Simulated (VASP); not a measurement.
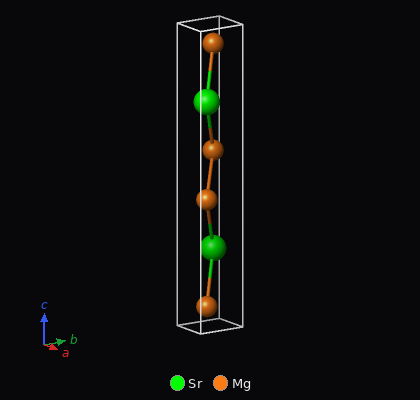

SrMg2, space group P6_3/mmc (No. 194), a = 3.649 Å, b = 3.649 Å, c = 16.748 Å, α = 90.00°, β = 90.00°, γ = 120.00°. Origin: the end point of a relaxation with VASP Kohn-Sham DFT of a periodic cell, vdW-DF-cx, VASP PAW PBE potentials, recommended in VASP 6.6.1. Forms under 0.4 % of the area are left out.

Which faces does the BFDH rule predict for this crystal?

The forms computed, by share of the surface:

| form | faces | d (Å) | share of area (%) |
| --- | --- | --- | --- |
| {002} | 2 | 8.374 | 55.2 |
| {100} | 6 | 3.160 | 22.4 |
| {101} | 12 | 3.105 | 22.4 |

The crystal is plate-like. Widths along a, b and c stand as 1.00 : 1.00 : 0.33.

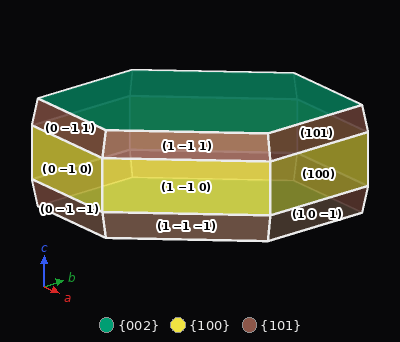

The computed shape, faces indexed. The rule is geometric and ignores bonding and growth conditions.

Run time: the vdW-DF-cx cell relaxation behind this (6 atoms in its input) took 29 min on one MPI rank of Intel Xeon 6975P-C (Granite Rapids). The command was `mpirun -np 1 vasp_std > vasp.out`. The host was shared with other jobs, which can slow a run.
